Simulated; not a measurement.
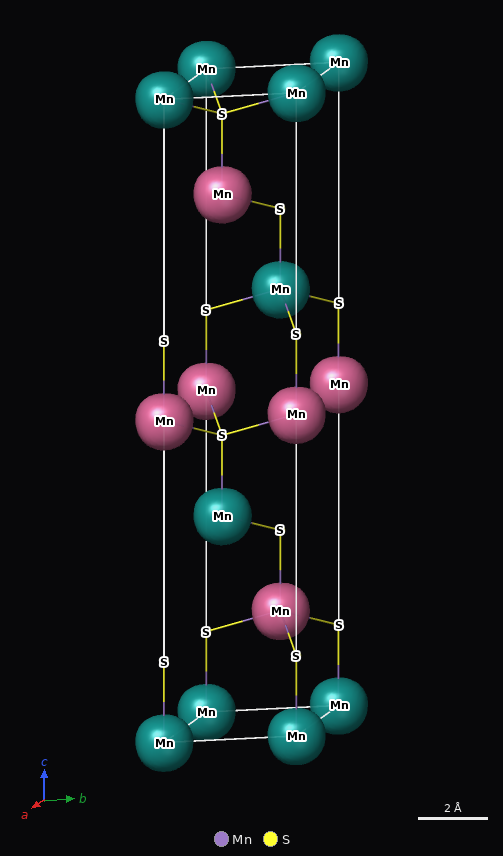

*MnS. Isosurfaces of the magnetisation density (up minus down) at +0.3 (teal) and −0.3 e/Å³ (pink), seen slightly off an axis. Sticks mark near contacts.*

Space group F-43m (the run itself found R3m); started from the MnS prototype; not relaxed (largest force 0.4 eV/Å); computed pressure about −8 GPa in this cell; spin-polarised.

Level of theory: DFT LDA, scalar-relativistic, plane waves, PAW.

In a PAW calculation such maps are meaningful between the atoms, not at the nuclei.

```
CELL_PARAMETERS angstrom
-2.80000 2.80000 0.00000
2.80000 0.00000 2.80000
11.20000 11.20000 -11.20000
ATOMIC_POSITIONS crystal
Mn 0.33333 0.66667 0.66667
Mn 0.66667 0.33333 0.33333
Mn 0.00000 0.00000 0.00000
S 0.33333 0.66667 0.79167
S 0.66667 0.33333 0.45833
S 0.00000 0.00000 0.12500
Mn 0.66667 0.33333 0.83333
Mn 0.00000 0.00000 0.50000
Mn 0.33333 0.66667 0.16667
S 0.66667 0.33333 0.95833
S 0.00000 0.00000 0.62500
S 0.33333 0.66667 0.29167
```

> Describe the spin distribution.

The largest spin moments sit on Mn: +3.9 μB (×3) and −3.9 μB (×3) in one cell of 12 atoms, with smaller moments on other sites: S (±0.07 μB): antiferromagnetic in this solution, which needn't be the ground state, with some nearest magnetic neighbours parallel and some opposed. The cell of the calculation (4 atoms) carries 0.0 μB of net spin moment.

Timing: a run of the LDA single point behind this (4 atoms in its input) took 11 s of wall time on 4 threads of Arm Neoverse N1, with a peak memory of 0.51 GiB. Command: `dft run input.yaml --threads 4 --pin off --max-ram 9216MiB --backend cpu --events-out ev --progress --plain --runs-dir out`. The host was shared, so the time is rough. The program was a development build.
